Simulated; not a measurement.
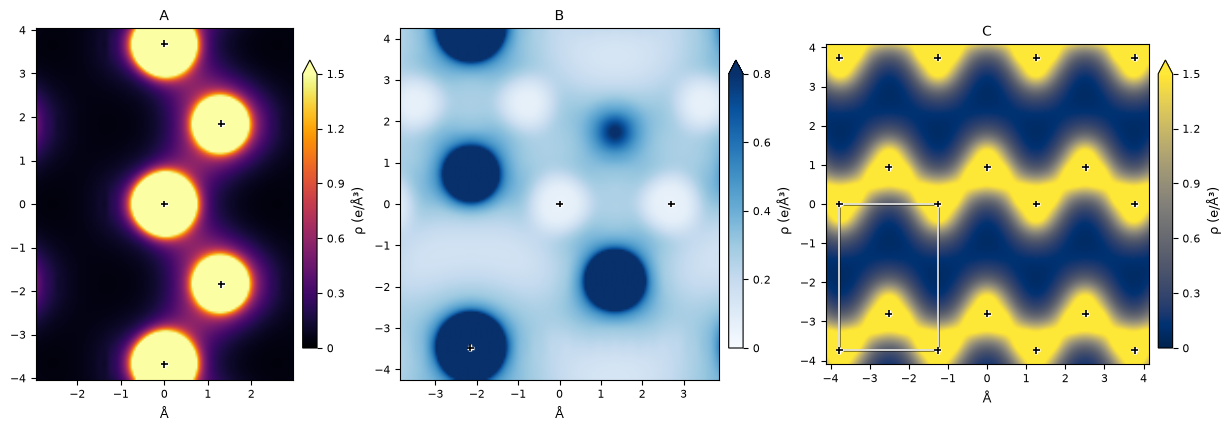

The valence electron density of 3 systems, each on a plane through atoms (crosses mark nuclei in the plane).

Method: DFT r2SCAN, scalar-relativistic, plane waves, PAW.

System 1: CoGe, the (101) plane of the conventional cell. Space group F-43m; started from the zinc blende prototype, which need not be the ambient phase; the program warned that a starting moment wasn't kept; spin-polarised, but the moments vanished.

```
Co Ge
1.0
     5.21208    0.00000    0.00000
     0.00000    0.00000   -5.21208
     0.00000    5.21208    0.00000
Co Ge
4 4
Direct
  0.50000 0.50000 0.00000
  0.00000 0.50000 0.50000
  0.00000 0.00000 0.00000
  0.50000 0.00000 0.50000
  0.25000 0.75000 0.25000
  0.75000 0.75000 0.75000
  0.75000 0.25000 0.25000
  0.25000 0.25000 0.75000
```

System 2: Al₃Ni, the (101̄) plane of the conventional cell. Space group Pnma; a structure from a database of computed crystals, not necessarily the ambient phase; changed on purpose from its base cell (volume × 0.88, shape and atoms relaxed); computed pressure about 21 GPa in this cell; computed without spin polarisation.

```yaml
crystal:
  lattice:
    - [6.33004, 0.00000, 0.00000]
    - [0.00000, 7.01113, 0.00000]
    - [0.00000, 0.00000, 4.54215]
  atoms:
    - { symbol: Al, position: [0.01358, 0.25000, 0.91424] }
    - { symbol: Al, position: [0.17349, 0.44263, 0.37205] }
    - { symbol: Al, position: [0.17349, 0.05737, 0.37205] }
    - { symbol: Al, position: [0.32651, 0.55737, 0.87205] }
    - { symbol: Al, position: [0.67349, 0.44263, 0.12795] }
    - { symbol: Al, position: [0.82651, 0.94263, 0.62795] }
    - { symbol: Al, position: [0.67349, 0.05737, 0.12795] }
    - { symbol: Al, position: [0.82651, 0.55737, 0.62795] }
    - { symbol: Al, position: [0.32651, 0.94263, 0.87205] }
    - { symbol: Al, position: [0.51358, 0.25000, 0.58576] }
    - { symbol: Al, position: [0.98642, 0.75000, 0.08576] }
    - { symbol: Al, position: [0.48642, 0.75000, 0.41424] }
    - { symbol: Ni, position: [0.87232, 0.25000, 0.44182] }
    - { symbol: Ni, position: [0.37232, 0.25000, 0.05818] }
    - { symbol: Ni, position: [0.12768, 0.75000, 0.55818] }
    - { symbol: Ni, position: [0.62768, 0.75000, 0.94182] }
```

System 3: C, the (100) plane of the conventional cell. Space group I4₁/amd; changed on purpose from its base cell (strain +0.000 along x and y, +0.050 along z, atoms carried along); computed pressure about −20 GPa in this cell.

```cif
data_structure
_symmetry_space_group_name_H-M 'P 1'
_symmetry_Int_Tables_number 1
_cell_length_a 2.5175
_cell_length_b 2.5175
_cell_length_c 3.7383
_cell_angle_alpha 90.000
_cell_angle_beta 90.000
_cell_angle_gamma 90.000
_cell_volume 23.69
loop_
_atom_site_label
_atom_site_type_symbol
_atom_site_fract_x
_atom_site_fract_y
_atom_site_fract_z
_atom_site_occupancy
C1 C 0.50000 0.50000 0.00000 1
C2 C 0.00000 0.00000 0.50000 1
C3 C 0.50000 0.00000 0.25000 1
C4 C 0.00000 0.50000 0.75000 1
```

**Which map belongs to which system?**

Panel A is system 1, CoGe: the plane holds Co and Ge. Co–Ge (2.26 Å): ρ at the midpoint is about 0.59 e/Å³. Panel B is system 2, Al₃Ni: the plane holds Al and Ni. Panel C is system 3, C: the plane holds C. C–C (1.57 Å): ρ is about 1.6 e/Å³ halfway.

Wall time of the runs: r2SCAN single point (2 atoms), 1.8 s on 2 threads of virtual AMD Turin (Zen 5); r2SCAN fixed-volume relaxation (16 atoms), 1.7 min on 4 threads of virtual AMD Turin (Zen 5); r2SCAN cell relaxation (2 atoms), 3.8 min on one thread of Arm Neoverse V1. Launch command of the longest: `dft run input.yaml --threads 1 --pin off --max-ram 2560MiB --backend cpu --events-out ev --progress --plain --runs-dir out`. The times give a sense of scale, and aren't a controlled comparison. The hosts were shared, so the times are rough. The program was a development build.
